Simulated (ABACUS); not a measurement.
**HgS: 7 runs along one coordinate**

System: HgS (2 atoms in the cell).
Method: Kohn-Sham DFT of a periodic cell, PBEsol, PseudoDojo NC SR 0.4.1 PBEsol standard, no spin polarisation (ABACUS 3.10.1).

The 7 runs differ only in the geometry, by an even scaling of the cell at fixed fractional positions. The structure derives from an entry of the Crystallography Open Database.

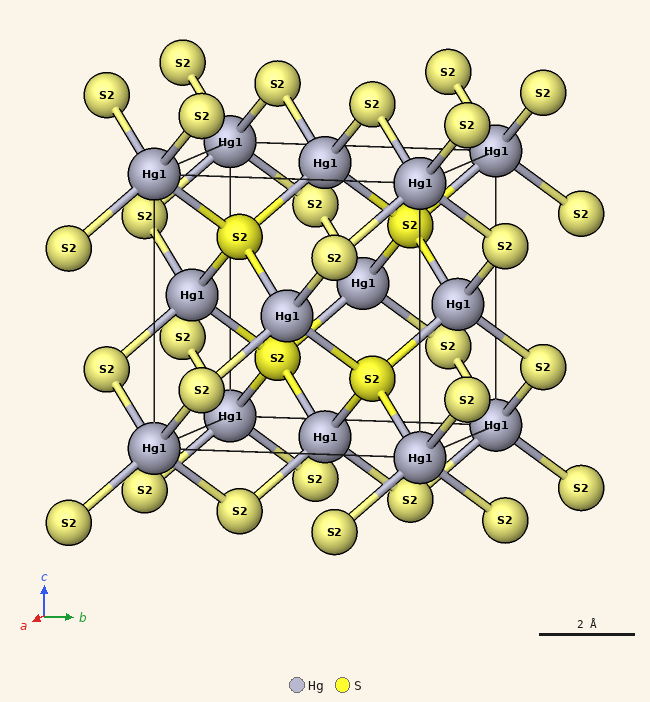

Figure 1. The structure of run 4 (ball-and-stick view of the cell 4 times as large as that of the calculation, set on its symmetry axes, seen slightly off an axis; neighbours outside the cell are drawn fainter; atoms are numbered from 1 in the order of the input). An atom can appear more than once, as a periodic image.

## The input of run 4
```
INPUT_PARAMETERS
suffix              HgS
calculation         scf
basis_type          pw
pseudo_dir          ./
symmetry            1
dft_functional      pbesol
ecutwfc             66
pseudo_rcut         7
nspin               1
nbands              17
ks_solver           dav
smearing_method     fd
smearing_sigma      0.00367493
scf_thr             1e-08
scf_nmax            100
mixing_type         broyden
mixing_beta         0.7
cal_force           1
cal_stress          1
kpar                4
```

## File STRU of run 4
```
ATOMIC_SPECIES
Hg 200.5920 Hg.upf
S 32.0600 S.upf

LATTICE_CONSTANT
1.8897261246

LATTICE_VECTORS
0.0000000000 2.9258500000 2.9258500000
2.9258500000 0.0000000000 2.9258500000
2.9258500000 2.9258500000 0.0000000000

ATOMIC_POSITIONS
Direct

Hg
0.0
1
0.0000000000 0.0000000000 0.0000000000 1 1 1

S
0.0
1
0.7500000000 0.7500000000 0.7500000000 1 1 1
```

## File KPT of run 4
```
K_POINTS
0
Gamma
8 8 8 0 0 0
```

Command:
```bash
OMP_NUM_THREADS=1 mpirun -np 4 abacus > log
```

Lattice vectors (Å) and fractional positions of run 4:
```
   0.000000    2.925850    2.925850
   2.925850    0.000000    2.925850
   2.925850    2.925850    0.000000
Hg  0.000000  0.000000  0.000000
S   0.750000  0.750000  0.750000
```

Run 6 differs from it as follows:
```diff
-0.0000000000 2.9258500000 2.9258500000
-2.9258500000 0.0000000000 2.9258500000
-2.9258500000 2.9258500000 0.0000000000
+0.0000000000 2.9643524417 2.9643524417
+2.9643524417 0.0000000000 2.9643524417
+2.9643524417 2.9643524417 0.0000000000
```

## Results, with one run withheld

| run | volume per atom (Å³) | free energy per atom, from the lowest run given (meV) | pressure (GPa) |
| --- | --- | --- | --- |
| 1 | 23.544 | 27.17 | 5.27 |
| 2 | 24.045 | 13.34 | 3.56 |
| 3 | 24.546 | 4.56 | 2.04 |
| 4 | 25.047 | 0.28 | 0.68 |
| 5 | 25.548 | 0.00 | −0.53 |
| 6 | 26.049 | ? | ? |
| 7 | 26.550 | 9.71 | −2.55 |

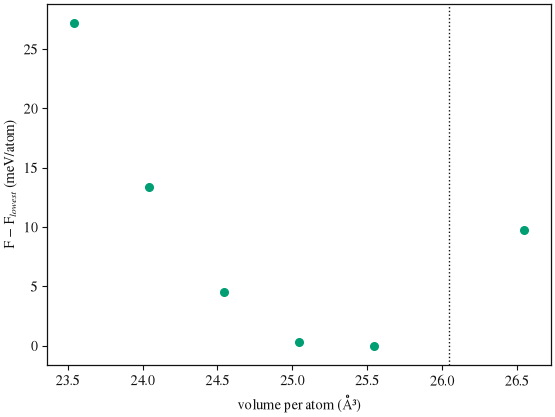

Figure 2. Free energy per atom of the runs given; the dotted line marks run 6.

Fit the runs given and predict run 6.

A cubic polynomial in V^(−2/3) (the Birch–Murnaghan form), fitted to the 6 runs given, misses them by under 0.01 meV per atom. With x = V^(−2/3) − 0.11744 Å⁻², it reads F = 1.483 + 2429.1 x + 8.137e+05 x² + 3.1632e+06 x³ (meV per atom). At run 6 it gives 3.27 meV per atom, and the run itself gives 3.27. The slope of the fit gives a pressure −dF/dV of −1.57 GPa there, and the run prints −1.60 GPa. The fit has its minimum at 25.333 Å³ per atom, where V d²F/dV² gives 60.4 GPa: the bulk modulus at this level, since symmetry fixes the shape and the positions.

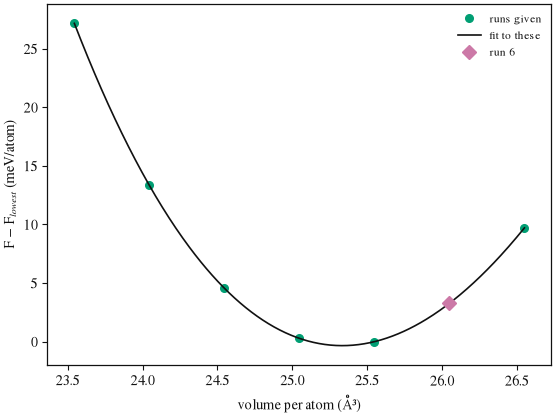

Figure 3. The fit and the withheld run.

## Some lines of the output (run 6)
```
[...]
                          Volume (Bohr^3) = 351.573
                             Volume (A^3) = 52.0978
 E_Fermi        0.5397580271         7.3437847104
 E_Fermi        0.5763572417         7.8417425713
 E_Fermi        0.5631302326         7.6617798801
 E_Fermi        0.5617628886         7.6431762101
 E_Fermi        0.5623668130         7.6513930224
 E_Fermi        0.5624419287         7.6524150244
 E_KS(sigma->0) -355.1646183614      -4832.2625377105
 E_Fermi        0.5624434423         7.6524356187
 final etot is -4832.2628597 eV
 EFERMI = 7.6524356187 eV
 TOTAL-PRESSURE: -15.995302 KBAR
 !FINAL_ETOT_IS -4832.2628596793992983 eV
```

Notes: Spin–orbit coupling is left out, which matters for Hg.

Time and hardware: 7 timed runs behind this (PBEsol equation of state; inputs of 2 atoms) took 4.6 to 5.5 s of wall time each (median 5.5 s), on 4 MPI ranks of Intel Xeon 6975P-C (Granite Rapids). The hosts were shared, so the times are rough.
